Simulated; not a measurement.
# Ir: geometry relaxation (part 2 of 2)

The same run, continued: Ir (P6₃/mmc, 2 atoms in the cell); DFT PBEsol, scalar-relativistic, plane waves, PAW, no spin polarisation; cutoff 420 eV, 18×18×10 k-mesh, Gaussian smearing of 0.1 eV. The structure derives from a Materials Project entry.

Geometry of the input (Å; fractional positions):
```
2.7147  0.0000  0.0000
-1.3573  2.3510  0.0000
0.0000  0.0000  4.4174
Ir 0.6667  0.3333  0.7500
Ir 0.3333  0.6667  0.2500
```

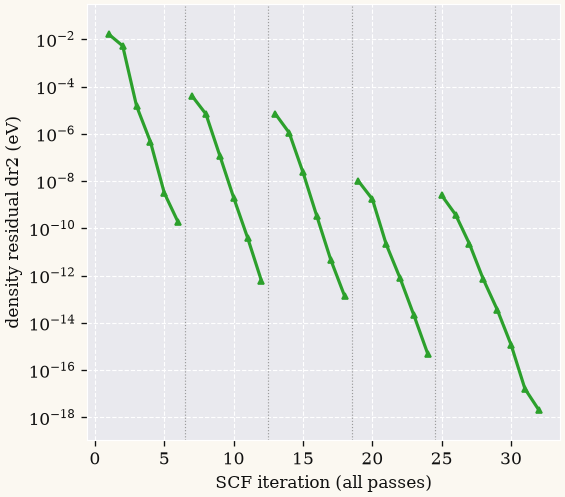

Fig. 1: Convergence of the self-consistent field: density residual dr2 against the SCF iteration. The dotted lines part the SCF passes of the relaxation: geometry steps, rejected trials and re-solves on a re-selected basis. The 5 passes take 6 to 8 iterations each, 32 in all.

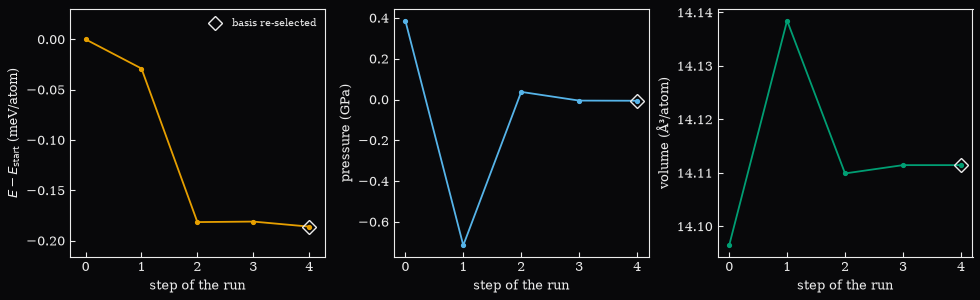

Fig. 2: Progress of the relaxation, step by step (the first geometry is step 0 here and step 1 in the log). The atoms keep their places relative to the cell (all moves are under 0.005 Å). After 3 geometry steps the energy has fallen by 0.2 meV per atom. All forces vanish by symmetry, so only the cell relaxes. The pressure goes from 0.39 to −0.01 GPa. A last SCF at the same geometry on a re-selected plane-wave basis shifts the energy by next to nothing (0.0 meV per atom).

```
basis re-selected at this cell: Δ(F+E_penalty+E_count) = -1.056e-5 eV, ΔP = -0.001 GPa vs the last step (what re-selecting the basis moved, of the pressure what is left beyond the Pulay correction that the steps carried, after the strain that the cell walked since its last selection, with what the two solves' SCF thresholds leave and, on support functions, any second-order correction that the steps lacked; it is no measure of the basis error at this ecutwfc). This SCF's stress stands 7.95e-3 GPa from its target on what of the cell is left free (relax.cell.stress_tol is 5.00e-2 GPa) and its largest allowed force component is 1.48e-16 eV/Å (relax.f_tol is 5.00e-3 eV/Å): within both
SCF converged after 8 iterations
Free energy (F): -23597.920511 eV
Harris-Foulkes:  -23597.920511 eV  (|F-HF|=3.64e-12)
Internal energy: -23597.910569 eV  (E = F + TS)
E sigma→0 (E₀):  -23597.915540 eV
Entropy (-TS):   -0.009942 eV (-4.971 meV/atom)
Fermi energy:    25.868759 eV
--- Per-component energies (eV) ---
  E_band       = -167.959483
  E_kinetic    = 1246.931247
  E_local      = -2127.501197  (includes V_loc(G=0)·N_el)
  E_nonlocal   = 151.646683
  E_hartree    = 814.824817
  E_xc         = -533.207844
  E_vxc        = -599.666952  (∫ρ·V_xc dr)
  E_paw        = -18177.466832  (= ΣΔE_a)
  E_vpaw       = -469.019000  (= ΣTr[D̂ρ^β])
  E_aug_tail   = 0.000103  (compensation charges beyond the density's cutoff)
  E_ewald      = -4973.668116
  E_core_change = 0.530570  (= ΣΔE_core)
  E_smearing   = -0.009942  (= −TS)
  E_closure    = 0.000000  (closes the sum)
  Σ components = -23597.920511   (vs F -23597.920511, Δ=0.00e0)
--- Forces (eV/Å), atoms counted from 1 ---
  atom   1  Ir    -0.00000000     0.00000000     0.00000000
  atom   2  Ir     0.00000000    -0.00000000     0.00000000
  max |Σ_I F_I| component: 2.78e-17 eV/Å
--- Stress (GPa, compression-positive) ---
       -0.005178       0.000000       0.000000
       -0.000000      -0.005178       0.000000
        0.000000       0.000000      -0.007947
  P = ⅓ Tr σ = -0.0061 GPa (-0.061 kbar)
--- Band table (eV; the first three rows and the last of 222) ---
  k-point 0: bands = ["-67.1488", "-67.0796", "-24.4190", "-23.7107", "-23.7107", "-23.6044", "-23.5932", "-23.5932", "14.5266", "17.5900", "21.8687", "21.9664", "21.9664", "22.6353", "22.6353", "23.4472", "23.4472", "24.9695", "26.1395", "26.1395", "32.9434"]
  k-point 1: bands = ["-67.1471", "-67.0813", "-24.3999", "-23.7078", "-23.7078", "-23.6252", "-23.5961", "-23.5961", "14.6410", "17.5980", "21.8142", "21.9123", "21.9123", "22.5746", "22.5746", "23.5916", "23.5916", "24.5421", "26.1385", "26.1385", "33.5338"]
  k-point 2: bands = ["-67.1422", "-67.0862", "-24.3442", "-23.6995", "-23.6995", "-23.6853", "-23.6045", "-23.6045", "14.9746", "17.6012", "21.6673", "21.8115", "21.8115", "22.4148", "22.4148", "23.5710", "23.9544", "23.9544", "26.1090", "26.1090", "35.0034"]
  k-point 221: bands = ["-67.0659", "-67.0659", "-24.2421", "-24.2421", "-24.0685", "-24.0685", "-23.7515", "-23.7515", "19.4639", "19.4639", "20.3205", "20.3205", "21.6440", "21.6440", "23.4165", "23.4165", "26.1662", "26.1662", "33.0109", "33.0109", "33.6691"]
--- Relaxed structure (4 steps of the walk, 4 accepted, 1 SCFs on fresh bases) ---
  F+E_penalty+E_count = -23597.92051123 eV   max|allowed force component| = 1.480e-16 eV/Å   (the final SCF, on the basis selected at the relaxed cell)
  cell:  # Å, volume = 28.2229 Å³
    - [2.719055492222007, 0.0, 0.0]
    - [-1.3595277461110036, 2.3547711305638592, 0.0]
    - [0.0, 0.0, 4.407933048746818]
  atoms:
    - { symbol: Ir, position: [0.6666666666666666, 0.3333333333333333, 0.7500000000000001] }
    - { symbol: Ir, position: [0.3333333333333333, 0.6666666666666666, 0.25] }
```

**Trajectory as extended XYZ (Å, eV, eV/Å), 5 frames, from step=1 to step=5**
```
2
Lattice="2.7147 0.0000 0.0000 -1.3573 2.3510 0.0000 0.0000 0.0000 4.4174" Properties=species:S:1:pos:R:3:forces:R:3 step=1 energy=-23597.92014 pressure_GPa=0.39
Ir    1.3573    0.7837    3.3131    0.0000   0.0000   0.0000
Ir    0.0000    1.5673    1.1044    0.0000   0.0000   0.0000
2
Lattice="2.7232 0.0000 0.0000 -1.3616 2.3583 0.0000 0.0000 0.0000 4.4031" Properties=species:S:1:pos:R:3:forces:R:3 step=2 energy=-23597.92020 pressure_GPa=-0.71
Ir    1.3616    0.7861    3.3023    0.0000   0.0000   0.0000
Ir    0.0000    1.5722    1.1008    0.0000   0.0000   0.0000
2
Lattice="2.7190 0.0000 0.0000 -1.3595 2.3547 0.0000 0.0000 0.0000 4.4075" Properties=species:S:1:pos:R:3:forces:R:3 step=3 energy=-23597.92050 pressure_GPa=0.04
Ir    1.3595    0.7849    3.3056    0.0000   0.0000   0.0000
Ir    0.0000    1.5698    1.1019    0.0000   0.0000   0.0000
2
Lattice="2.7191 0.0000 0.0000 -1.3595 2.3548 0.0000 0.0000 0.0000 4.4079" Properties=species:S:1:pos:R:3:forces:R:3 step=4 energy=-23597.92050 pressure_GPa=-0.01
Ir    1.3595    0.7849    3.3060    0.0000   0.0000   0.0000
Ir    0.0000    1.5698    1.1020    0.0000   0.0000   0.0000
2
Lattice="2.7191 0.0000 0.0000 -1.3595 2.3548 0.0000 0.0000 0.0000 4.4079" Properties=species:S:1:pos:R:3:forces:R:3 step=5 energy=-23597.92051 pressure_GPa=-0.01
Ir    1.3595    0.7849    3.3060    0.0000   0.0000   0.0000
Ir    0.0000    1.5698    1.1020    0.0000   0.0000   0.0000
```

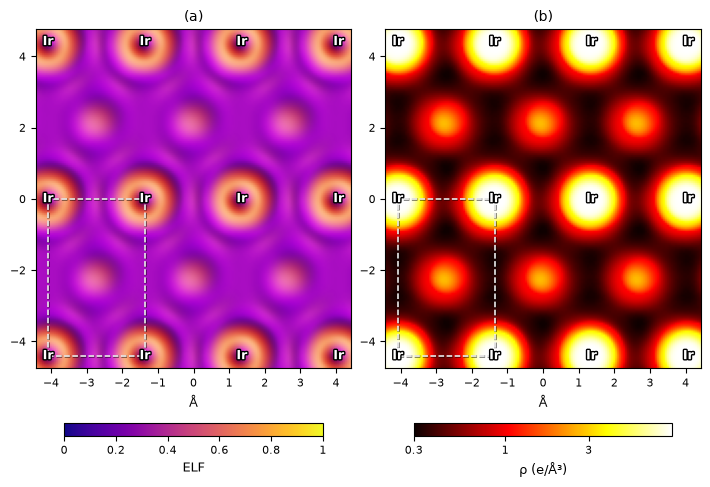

Fig. 3: (a) ELF; (b) valence pseudo-density on the (100) plane of the conventional cell. The section cuts through Ir sites. Ir–Ir (2.72 Å): the density is about 0.45 e/Å³ at the midpoint; the ELF is about 0.35 at the midpoint, as expected for metallic bonding. Away from the nuclei the density in this plane falls to 0.3 e/Å³ at its lowest. The strong features right at Ir lie inside the PAW spheres (semicore, d or f shells) and say nothing about bonding. The plotted fields are those of the smooth pseudo-waves, so they aren't physical inside the PAW spheres.

**Results in brief**

```tsv
quantity	value
outcome	converged
space group (tolerance 0.01 Å)	P6₃/mmc (194)
electrons treated	34
free energy	−23597.9205 eV
Fermi energy	25.869 eV
gap on the k-point mesh	none (metallic)
pressure	−0.01 GPa
final volume	28.22 Å³
largest force (length of the vector) at the end	under 0.001 eV/Å
final cell	a = 2.719 Å, b = 2.719 Å, c = 4.408 Å, α = 90.00°, β = 90.00°, γ = 120.00°
hardware	2 threads of Arm Neoverse V2, 128 GiB of memory available, shared host
wall time	17 s (CPU time 32 s)
peak memory	0.4 GiB
```

**Notes**

Spin–orbit coupling is left out, which matters for Ir.
